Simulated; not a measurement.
**Geometry relaxation, with input and output: Ge16H3CI (part 2 of 4)**

Continued. System: Ge16H3CI (slab, 21 atoms in the cell). Method: DFT PBE+D3(BJ), scalar-relativistic, plane waves, PAW, no spin polarisation; cutoff 420 eV, 3×4×1 k-mesh, Gaussian smearing of 0.1 eV. The structure derives from an entry of the Crystallography Open Database. The input holds or restrains some coordinates. Forces given for the steps count only the free coordinates. It belongs to a series of runs on one base structure; here: 1 CH3I a cell, donor, over a hollow Ge-Ge-Ge site.

Geometry of the input (Å; fractional positions):
```
8.0601  0.0000  0.0000
0.0000  5.6994  0.0000
0.0000  0.0000  26.5469
Ge 0.2500  0.0000  0.3014
Ge 0.7500  0.0000  0.3014
Ge 0.5000  0.2500  0.3014
Ge 0.0000  0.2500  0.3014
Ge 0.5000  0.5000  0.3773
Ge 0.0000  0.5000  0.3773
Ge 0.7500  0.7500  0.3773
Ge 0.2500  0.7500  0.3773
Ge 0.7500  -0.0021  0.4558
Ge 0.2500  -0.0021  0.4558
Ge 0.0000  0.2521  0.4558
Ge 0.5000  0.2521  0.4558
Ge 0.0000  0.4985  0.5323
Ge 0.5000  0.4985  0.5323
Ge 0.2500  0.7515  0.5323
Ge 0.7500  0.7515  0.5323
C  0.7500  0.2495  0.6834
I  0.7500  0.2495  0.6031
H  0.7927  0.4228  0.6973
H  0.6225  0.2152  0.6973
H  0.8348  0.1106  0.6973
```

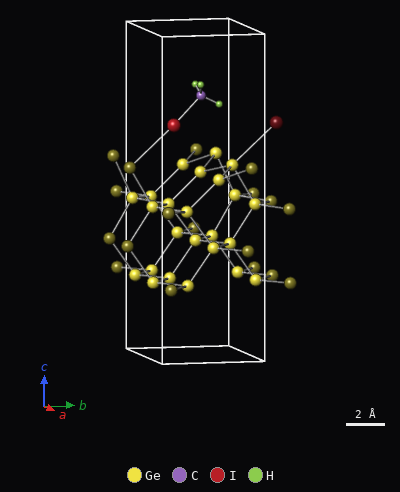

Fig. 1: The geometry at step 15 of the log (ball-and-stick view of the cell of the calculation, with the vacuum cut short, seen slightly off an axis; neighbours outside the cell are drawn fainter).

### What the program printed, continued
```
relax step   8: F+E_penalty+E_count = -76529.29723438 eV  Δ(F+E_penalty+E_count) = -1.388e-2 eV  max|allowed force component| = 1.728e-1 eV/Å  Δτ_max = 0.1951 Å  (8 SCF iters, accepted)
SCF 9 converged in 7 iterations: F = -76529.316882 eV  dr2 = 1.30e-6
relax step   9: F+E_penalty+E_count = -76529.31688200 eV  Δ(F+E_penalty+E_count) = -1.965e-2 eV  max|allowed force component| = 1.587e-1 eV/Å  Δτ_max = 0.1950 Å  (7 SCF iters, dr2 threshold 2.78e-6 eV, accepted)
SCF 10 converged in 6 iterations: F = -76529.339634 eV  dr2 = 8.82e-6
relax step  10: F+E_penalty+E_count = -76529.33963436 eV  Δ(F+E_penalty+E_count) = -2.275e-2 eV  max|allowed force component| = 1.188e-1 eV/Å  Δτ_max = 0.1950 Å  (6 SCF iters, dr2 threshold 2.12e-5 eV, accepted)
SCF 11 converged in 7 iterations: F = -76529.366597 eV  dr2 = 2.19e-6
relax step  11: F+E_penalty+E_count = -76529.36659664 eV  Δ(F+E_penalty+E_count) = -2.696e-2 eV  max|allowed force component| = 1.235e-1 eV/Å  Δτ_max = 0.1964 Å  (7 SCF iters, dr2 threshold 7.90e-6 eV, accepted)
SCF 12 converged in 7 iterations: F = -76529.391765 eV  dr2 = 5.07e-6
relax step  12: F+E_penalty+E_count = -76529.39176457 eV  Δ(F+E_penalty+E_count) = -2.517e-2 eV  max|allowed force component| = 8.723e-2 eV/Å  Δτ_max = 0.1922 Å  (7 SCF iters, dr2 threshold 8.55e-6 eV, accepted)
SCF 13 converged in 7 iterations: F = -76529.409694 eV  dr2 = 1.18e-6
relax step  13: F+E_penalty+E_count = -76529.40969401 eV  Δ(F+E_penalty+E_count) = -1.793e-2 eV  max|allowed force component| = 8.365e-2 eV/Å  Δτ_max = 0.1950 Å  (7 SCF iters, dr2 threshold 3.79e-6 eV, accepted)
SCF 14 converged in 8 iterations: F = -76529.428181 eV  dr2 = 1.55e-6
relax step  14: F+E_penalty+E_count = -76529.42818138 eV  Δ(F+E_penalty+E_count) = -1.849e-2 eV  max|allowed force component| = 6.936e-2 eV/Å  Δτ_max = 0.1965 Å  (8 SCF iters, dr2 threshold 3.49e-6 eV, accepted)
SCF 15 converged in 6 iterations: F = -76529.441723 eV  dr2 = 3.01e-6
relax step  15: F+E_penalty+E_count = -76529.44172349 eV  Δ(F+E_penalty+E_count) = -1.354e-2 eV  max|allowed force component| = 8.805e-2 eV/Å  Δτ_max = 0.1949 Å  (6 SCF iters, dr2 threshold 3.31e-6 eV, accepted)
SCF 16 converged in 6 iterations: F = -76529.451104 eV  dr2 = 1.39e-6
relax step  16: F+E_penalty+E_count = -76529.45110450 eV  Δ(F+E_penalty+E_count) = -9.381e-3 eV  max|allowed force component| = 1.041e-1 eV/Å  Δτ_max = 0.1915 Å  (6 SCF iters, dr2 threshold 5.33e-6 eV, accepted)
SCF 17 converged in 6 iterations: F = -76529.456928 eV  dr2 = 3.29e-6
relax step  17: F+E_penalty+E_count = -76529.45692758 eV  Δ(F+E_penalty+E_count) = -5.823e-3 eV  max|allowed force component| = 7.428e-2 eV/Å  Δτ_max = 0.1952 Å  (6 SCF iters, dr2 threshold 1.08e-5 eV, accepted)
SCF 18 converged in 7 iterations: F = -76529.460012 eV  dr2 = 1.63e-6
relax step  18: F+E_penalty+E_count = -76529.46001171 eV  Δ(F+E_penalty+E_count) = -3.084e-3 eV  max|allowed force component| = 1.322e-1 eV/Å  Δτ_max = 0.1949 Å  (7 SCF iters, dr2 threshold 2.81e-6 eV, accepted)
SCF 19 converged in 5 iterations: F = -76529.462592 eV  dr2 = 3.96e-6
relax step  19: F+E_penalty+E_count = -76529.46259161 eV  Δ(F+E_penalty+E_count) = -2.580e-3 eV  max|allowed force component| = 5.933e-2 eV/Å  Δτ_max = 0.0555 Å  (5 SCF iters, dr2 threshold 8.90e-6 eV, accepted)
SCF 20 converged in 9 iterations: F = -76529.460796 eV  dr2 = 2.11e-8
relax step  20: F+E_penalty+E_count = -76529.46079595 eV  Δ(F+E_penalty+E_count) = +1.796e-3 eV  max|allowed force component| = 7.853e-2 eV/Å  Δτ_max = 0.0431 Å  (9 SCF iters, rejected (line search))
SCF iter   1: F=—  HF=-76529.464023 eV  |F-HF|=—  |Δ(HF+E_count)|=         —  Δρ=1.03e-3  dr2=6.98e-3  ethr=3.41e-5  p=0.199 e·Å  D=2.95e-2 V/Å  ΔV_dip=-0.78 eV  dr2_dipole=9.67e-6  V_vac-E_F(+/−)=3.92/4.70 eV  ⟨swp⟩=3.0  Hψ=1632  notcnv=0  defer=122
efield: sawtooth ramp at fractional position 0.9793 (handed on by an earlier solve), width 0.0400; the density the first Hamiltonian is built on has a dipole p = 0.199 e·Å; the dipole correction subtracts the counter field D = 2.95e-2 V/Å, which shifts the + side's vacuum level by -0.78 eV against the − side's; the planar-averaged density in the ramp window peaks in size at 6.7e-6 e/Å³
preconditioner: auto → LDOS  [metal: Δε(μ)=0.034 eV  Ē_g=21.130 eV  σ=0.100 eV  W_gap=0.18  n_scr=182 (ndim 8)  ℏωp=16.4 eV  f_vac=0.595  D(μ)=14.74/eV (n_scr^D=72)  β→1.0]
SCF iter   2: F=—  HF=-76529.463364 eV  |F-HF|=—  |Δ(HF+E_count)|=   6.59e-4  Δρ=2.40e-4  dr2=1.36e-3  ethr=2.81e-6  p=0.199 e·Å  D=2.95e-2 V/Å  ΔV_dip=-0.78 eV  dr2_dipole=5.64e-5  V_vac-E_F(+/−)=3.92/4.70 eV  ⟨swp⟩=3.0  Hψ=2071  notcnv=0  defer=122
SCF iter   3: F=—  HF=-76529.463084 eV  |F-HF|=—  |Δ(HF+E_count)|=   2.80e-4  Δρ=8.72e-5  dr2=2.10e-4  ethr=5.48e-7  p=0.195 e·Å  D=2.90e-2 V/Å  ΔV_dip=-0.77 eV  dr2_dipole=1.31e-6  V_vac-E_F(+/−)=3.93/4.70 eV  ⟨swp⟩=3.0  Hψ=2009  notcnv=0  defer=122
SCF iter   4: F=—  HF=-76529.463053 eV  |F-HF|=—  |Δ(HF+E_count)|=   3.04e-5  Δρ=3.82e-5  dr2=5.78e-5  ethr=8.47e-8  p=0.196 e·Å  D=2.90e-2 V/Å  ΔV_dip=-0.77 eV  dr2_dipole=3.46e-7  V_vac-E_F(+/−)=3.93/4.70 eV  ⟨swp⟩=2.0  Hψ=1793  notcnv=0  defer=122
SCF iter   5: F=—  HF=-76529.463172 eV  |F-HF|=—  |Δ(HF+E_count)|=   1.18e-4  Δρ=1.97e-5  dr2=1.42e-5  ethr=2.33e-8  p=0.195 e·Å  D=2.90e-2 V/Å  ΔV_dip=-0.77 eV  dr2_dipole=4.96e-8  V_vac-E_F(+/−)=3.93/4.70 eV  ⟨swp⟩=2.0  Hψ=1787  notcnv=0  defer=122
SCF iter   6: F=—  HF=-76529.463170 eV  |F-HF|=—  |Δ(HF+E_count)|=   1.32e-6  Δρ=7.15e-6  dr2=2.49e-6  ethr=5.74e-9  p=0.195 e·Å  D=2.90e-2 V/Å  ΔV_dip=-0.77 eV  dr2_dipole=4.15e-8  V_vac-E_F(+/−)=3.93/4.70 eV  ⟨swp⟩=2.0  Hψ=1790  notcnv=0  defer=122
SCF iter   7: F=—  HF=-76529.463170 eV  |F-HF|=—  |Δ(HF+E_count)|=   1.41e-8  Δρ=3.28e-6  dr2=4.72e-7  ethr=1.00e-9  p=0.195 e·Å  D=2.90e-2 V/Å  ΔV_dip=-0.77 eV  dr2_dipole=1.69e-8  V_vac-E_F(+/−)=3.93/4.70 eV  ⟨swp⟩=2.0  Hψ=1096  notcnv=0  defer=122
SCF iter   8: F=-76529.463170 eV  HF=-76529.463170 eV  |F-HF|=1.74e-8  |Δ(HF+E_count)|=   4.37e-8  Δρ=1.14e-6  dr2=4.28e-8  ethr=4.03e-11  p=0.195 e·Å  D=2.90e-2 V/Å  ΔV_dip=-0.77 eV  dr2_dipole=2.13e-11  V_vac-E_F(+/−)=3.93/4.70 eV  ⟨swp⟩=17.1  Hψ=8047  notcnv=0
SCF 21 converged in 8 iterations: F = -76529.463170 eV  dr2 = 4.28e-8
relax step  21: F+E_penalty+E_count = -76529.46317037 eV  Δ(F+E_penalty+E_count) = -5.788e-4 eV  max|allowed force component| = 1.933e-2 eV/Å  Δτ_max = 0.0208 Å  (8 SCF iters, accepted)
WARN: The output density's exchange-correlation potential varies sharply where the density is thin. Do not read a vacuum level from v_tot or v_xc, or from such a field of the output density. On a cell that repeats whose density bears no net charge and no dipole along the vacuum's axis use v_es (v_loc + v_h of the components); under efield.dipole_correction with no amplitude use v_es + v_field, which holds any external_charges[].barrier, or the levels of the report's work_function block, which leave it out; under a non-zero efield.amplitude the vacuum is tilted and has no level; on a cell that repeats and bears such a dipole with no correction it is tilted too, and efield.dipole_correction with no amplitude gives each side of its ramp a level where efield: is served; in a cell that repeats whose density bears a net charge (total_charge, or a fill off its count) it is curved and has none; of a slab under crystal.periodic whose density bears no net charge use v_es, which has a level on each side, short of where the two are joined; of another it falls or rises all the way out and has none; of a slab beside external_charges read slab_vacuum_level instead, which it has where they leave it neutral. The grid or the basis barely resolves most such structure, and the values can differ between equally converged runs; as a rule a tighter scf.convergence.dr2_threshold does not remove it. Where the density itself ripples (under the LDA too) a higher basis.ecutwfc lessens it. The files hold the spikes' plane waves up to the density's cutoff. Files: v_tot_of_output_density and the like, and their columns of v_z.tsv (output.write_potential); v_xc_of_output_density and the like, and their columns of v_comp_z.tsv (output.write_potential_components). Measured: with its Gaussian average of σ = 0.25 Å subtracted twice, the exchange-correlation potential is over 0.1 eV at 689 of the grid points where the equally averaged density (valence and model cores) is under 1e-3 e/Å³, and 0.775 eV at the most among them, at an averaged density of 9.7e-4 e/Å³. The input density's (outcome.potential() and, of a run that writes arrays, v_tot and v_xc) is over 0.1 eV, so measured, at 682 points of its own thin density, 0.775 eV at the most. See output.write_potential in the manual, Limitations
SCF converged after 8 iterations
Free energy (F): -76529.463170 eV
Harris-Foulkes:  -76529.463170 eV  (|F-HF|=1.74e-8)
Internal energy: -76529.389635 eV  (E = F + TS)
E sigma→0 (E₀):  -76529.426403 eV
Entropy (-TS):   -0.073535 eV (-3.502 meV/atom)
Fermi energy:    -0.090370 eV
Dipole field:    D = 0.028998 V/Å  (p = 0.195431 e·Å, saw-weighted, corrected)
Work function:   Φ+ = 3.9332 eV   Φ− = 4.7030 eV
Levels:          The Fermi level and band energies are counted from a zero that moves with the ramp; work functions are not
--- Per-component energies (eV) ---
  E_band       = -4785.154779
  E_kinetic    = 2085.572305
  E_local      = -265845.385568  (includes V_loc(G=0)·N_el)
  E_nonlocal   = 6615.022444
  E_hartree    = 129489.040694
  E_xc         = -1403.091003
  E_vxc        = -1242.838031  (∫ρ·V_xc dr)
  E_paw        = -37210.568594  (= ΣΔE_a)
  E_vpaw       = -5387.566811  (= ΣTr[D̂ρ^β])
  E_aug_tail   = 0.000897  (compensation charges beyond the density's cutoff)
  E_efield     = 0.002834  (sawtooth field / dipole correction)
  E_vefield    = 11.967023  (∫n·V_field dr)
  E_ewald      = 89744.119897
  E_disp       = -4.103541  (pairwise vdW)
  E_smearing   = -0.073535  (= −TS)
  E_closure    = 0.000000  (closes the sum)
  Σ components = -76529.463170   (vs F -76529.463170, Δ=0.00e0)
--- Forces (eV/Å), atoms counted from 1 ---
  atom   1  Ge     0.00014914     0.02826863     0.04199783
  atom   2  Ge    -0.00075481     0.21256304     0.15922793
  atom   3  Ge     0.01953562    -0.15616309    -0.23082507
  atom   4  Ge    -0.01708700    -0.15529786    -0.23167923
  atom   5  Ge    -0.08369970    -0.17057425     0.14669738
  atom   6  Ge     0.08691304    -0.17211067     0.14662743
  atom   7  Ge     0.00294762     0.17831318    -0.01296303
  atom   8  Ge     0.00158120     0.24029501    -0.01183203
  atom   9  Ge    -0.00006089     0.00099680    -0.00238302
  atom  10  Ge     0.00033310     0.00114669     0.00191682
  atom  11  Ge    -0.00053977    -0.00037832    -0.00046277
  atom  12  Ge     0.00047189    -0.00119331    -0.00224858
  atom  13  Ge     0.00256860     0.00009806    -0.00054557
  atom  14  Ge    -0.00000812     0.00112689     0.00175421
  atom  15  Ge     0.00002801    -0.00146799    -0.00078990
  atom  16  Ge     0.00006547    -0.00255004    -0.00166140
  atom  17  C      0.00532224     0.01381812     0.00621584
  atom  18  I     -0.00511388    -0.00116109    -0.00169356
  atom  19  H     -0.00489814    -0.01932957     0.01003316
  atom  20  H      0.00488853    -0.00030616    -0.00831612
  atom  21  H     -0.01267405     0.00386799    -0.00905586
  max |Σ_I F_I| component: 3.79e-5 eV/Å
--- Band table (eV; the first three rows and the last of 7) ---
  k-point 0: bands = ["-45.7033", "-45.6240", "-45.6167", "-45.3635", "-45.3632", "-24.7641", "-24.7589", "-24.7193", "-24.7144", "-24.7077", "-24.7064", "-24.7001", "-24.6912", "-24.6824", "-24.6770", "-24.6664", "-24.6642", "-24.6630", "-24.6559", "-24.6549", "-24.6490", "-24.6426", "-24.6276", "-24.6265", "-24.6158", "-24.6071", "-24.6015", "-24.5997", "-24.5931", "-24.5913", "-24.5805", "-24.5779", "-24.5680", "-24.5578", "-24.5489", "-24.5425", "-24.5355", "-24.5224", "-24.5139", "-24.5039", "-24.5017", "-24.4988", "-24.4816", "-24.4767", "-24.4698", "-24.4598", "-24.4573", "-24.4549", "-24.4461", "-24.4321", "-24.4238", "-24.4196", "-24.4004", "-24.3964", "-24.3890", "-24.3852", "-24.3599", "-24.3501", "-24.3249", "-24.3107", "-24.3021", "-24.2986", "-24.2736", "-24.2661", "-24.2562", "-24.2434", "-24.2314", "-24.2047", "-24.1987", "-24.1816", "-24.1718", "-24.1647", "-24.1267", "-24.1249", "-24.1247", "-24.1102", "-24.1064", "-24.0948", "-24.0938", "-24.0931", "-24.0720", "-24.0672", "-24.0633", "-24.0572", "-24.0534", "-14.4401", "-12.0375", "-11.8664", "-10.9394", "-10.2211", "-10.0568", "-9.5689", "-9.0208", "-8.9742", "-8.7776", "-8.0821", "-7.4803", "-7.4678", "-6.6930", "-6.5695", "-6.5205", "-6.4137", "-6.2992", "-4.9808", "-4.4458", "-3.5601", "-3.4697", "-3.2723", "-3.0929", "-2.9041", "-2.6537", "-2.4852", "-2.4739", "-2.3527", "-2.2577", "-2.1170", "-2.0075", "-1.5714", "-1.5087", "-1.0872", "-0.5936", "-0.4505", "-0.4151", "-0.1269", "0.0210", "0.3469", "0.3933", "1.1397", "1.3587", "1.5724", "1.6965", "1.7806", "2.0275", "2.2054", "2.2126", "2.3377", "2.4688", "2.9112", "2.9649", "3.2331", "3.3979", "3.5732", "3.8668", "4.1253", "4.2650", "4.3333", "4.4722", "4.7022", "4.8052"]
  k-point 1: bands = ["-45.7033", "-45.6240", "-45.6167", "-45.3635", "-45.3632", "-24.7644", "-24.7592", "-24.7190", "-24.7140", "-24.7060", "-24.7055", "-24.6996", "-24.6888", "-24.6850", "-24.6805", "-24.6692", "-24.6645", "-24.6596", "-24.6577", "-24.6523", "-24.6514", "-24.6389", "-24.6252", "-24.6242", "-24.6166", "-24.6092", "-24.6032", "-24.5993", "-24.5920", "-24.5903", "-24.5826", "-24.5757", "-24.5701", "-24.5605", "-24.5602", "-24.5412", "-24.5287", "-24.5249", "-24.5119", "-24.5018", "-24.5011", "-24.4951", "-24.4865", "-24.4715", "-24.4666", "-24.4633", "-24.4618", "-24.4505", "-24.4409", "-24.4328", "-24.4238", "-24.4222", "-24.4008", "-24.3992", "-24.3903", "-24.3841", "-24.3602", "-24.3499", "-24.3254", "-24.3106", "-24.3012", "-24.2991", "-24.2733", "-24.2635", "-24.2559", "-24.2431", "-24.2337", "-24.2043", "-24.1979", "-24.1830", "-24.1721", "-24.1638", "-24.1266", "-24.1250", "-24.1249", "-24.1103", "-24.1064", "-24.0948", "-24.0942", "-24.0931", "-24.0721", "-24.0674", "-24.0634", "-24.0573", "-24.0533", "-14.4126", "-11.9540", "-11.7588", "-10.7743", "-10.1214", "-9.9917", "-9.9194", "-9.7670", "-8.9343", "-8.9133", "-7.5559", "-7.5180", "-6.9917", "-6.8773", "-6.8245", "-6.7074", "-6.4130", "-6.3620", "-5.2808", "-4.6970", "-3.4922", "-3.3267", "-2.9561", "-2.9510", "-2.8714", "-2.8116", "-2.5537", "-2.3971", "-2.2509", "-2.1945", "-2.1508", "-1.7619", "-1.4346", "-1.1917", "-0.8790", "-0.6788", "-0.5511", "-0.2984", "-0.1922", "-0.1057", "0.3357", "0.3436", "0.6539", "1.4712", "1.6395", "1.6777", "1.9718", "2.1150", "2.3733", "2.4895", "2.5323", "2.7727", "2.8441", "3.3608", "3.6417", "3.8106", "3.9094", "4.0183", "4.2207", "4.3450", "4.4553", "4.5719", "4.6358", "4.9395"]
```

Time and hardware: the PBE+D3(BJ) relaxation behind this (21 atoms in its input) took 20 min (wall time) on 4 threads of Arm Neoverse V1, with a peak memory of 3.9 GiB. Command: `dft run input.yaml --threads 4 --pin off --max-ram 10240MiB --backend cpu --events-out ev --progress --plain --runs-dir out`. The host was shared, so the time is rough. The program was a development build.
